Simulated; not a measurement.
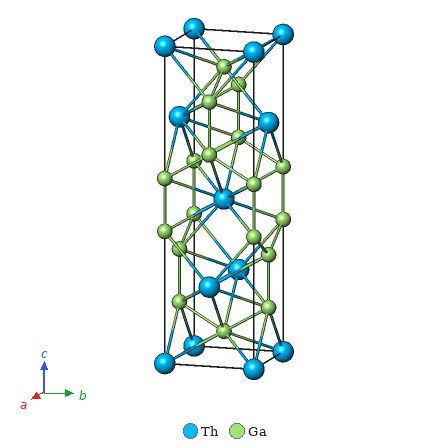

System: ThGa₂, space group I4_1/amd (No. 141). The picture shows the conventional cell.

Starting cell:
```xyz
6
Lattice="-2.1357 2.1357 7.3726 2.1357 -2.1357 7.3726 2.1357 2.1357 -7.3726" Properties=species:S:1:pos:R:3 pbc="T T T"
Th    0.0000    0.0000    0.0000
Th    0.0000    2.1357    3.6863
Ga    0.0000    0.0000    6.1448
Ga    2.1357    0.0000    2.4585
Ga    2.1357    0.0000    4.9141
Ga    0.0000    0.0000    8.6005
```

One of the inputs:
```
crystal:
  lattice:
    - [-2.1498438153, 2.1498438153, 7.4214683681]
    - [2.1498438153, -2.1498438153, 7.4214683681]
    - [2.1498438153, 2.1498438153, -7.4214683681]
  atoms:
    - { symbol: Th, position: [0.0, 0.0, 0.0] }
    - { symbol: Th, position: [0.75, 0.25, 0.5] }
    - { symbol: Ga, position: [0.4167308421, 0.4167308421, 0.0] }
    - { symbol: Ga, position: [0.1667308421, 0.6667308421, 0.5] }
    - { symbol: Ga, position: [0.3332691579, 0.8332691579, 0.5] }
    - { symbol: Ga, position: [0.5832691579, 0.5832691579, 0.0] }
basis:
  ecutwfc: 420
  ecutrho_ratio: 4
kpoints:
  mp_grid: { grid: [10, 10, 10] }
hamiltonian:
  xc: pbe
scf:
  occupations: { method: gaussian, width: 0.05 }
output:
  forces: true
  stress: true
  eigenvalues: true
relax:
  f_tol: 0.01
  max_steps: 40
  cell: { stress_tol: 0.1, fix: [volume] }
```

Launched with:
```bash
dft run input.yaml --threads 4 --pin off --max-ram 8192MiB --backend cpu --events-out ev --progress --plain --runs-dir out
```

How it was computed, with an electronic-structure code: plane-wave density functional theory, PAW datasets, Gaussian smearing 0.05 eV: equation of state, the given cell scaled in volume with shape and atoms relaxed at each volume (as far as symmetry leaves them free); third-order Birch-Murnaghan fit. Level: PBE, no spin polarisation.

- PAW set: soft_2
- wave cutoff: 420 eV
- k mesh: 10×10×10

V(given) is 22.42 Å³/atom.

Predict the energy above the given cell against V/V(given). The V/V(given) takes the values 0.945, 0.960, 0.980, 1.000, 1.020, 1.040, 1.070, 1.100.

A third-order Birch–Murnaghan fit gives V0 = 22.42 Å³/atom, B0 = 94.5 GPa and B′ = 4.7. The energy above the given cell is 22.18 meV/atom at V/V(given) 0.945 and 55.28 meV/atom at 1.100; the lowest computed point is at V/V(given) 1.000 (0.00 meV/atom). The solid is metallic at every point.

```csv
V/V(given),energy above the given cell (meV/atom)
0.945,22.18
0.960,11.37
0.980,2.73
1.000,0.00
1.020,2.58
1.040,9.87
1.070,28.57
1.100,55.28
```

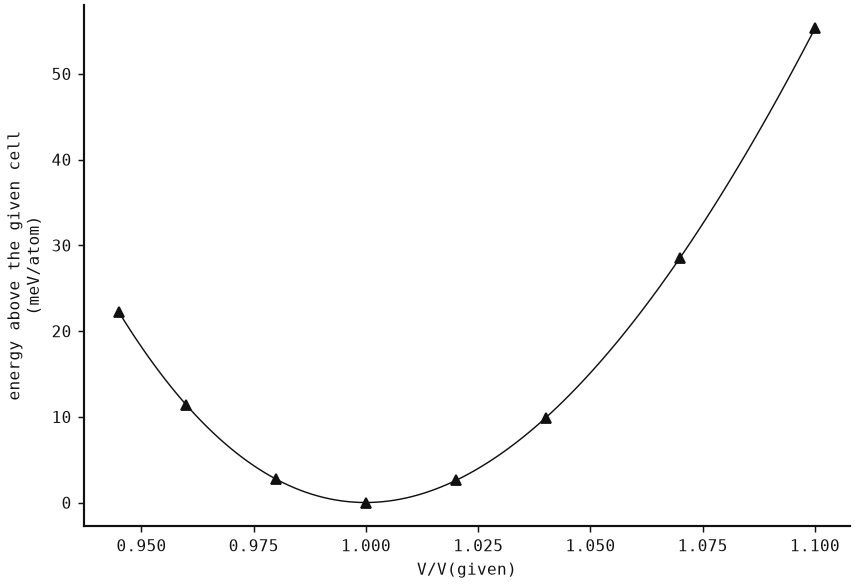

Wall time of the runs with 6 atoms in the input, where recorded: PBE fixed-volume relaxation (7 runs), 26 to 47 s each; PBE single point, 82 s. They ran on 4 threads of Arm Neoverse V1. Each time covers all that its run computed. The hosts were shared, so the times are rough. The program was a development build.
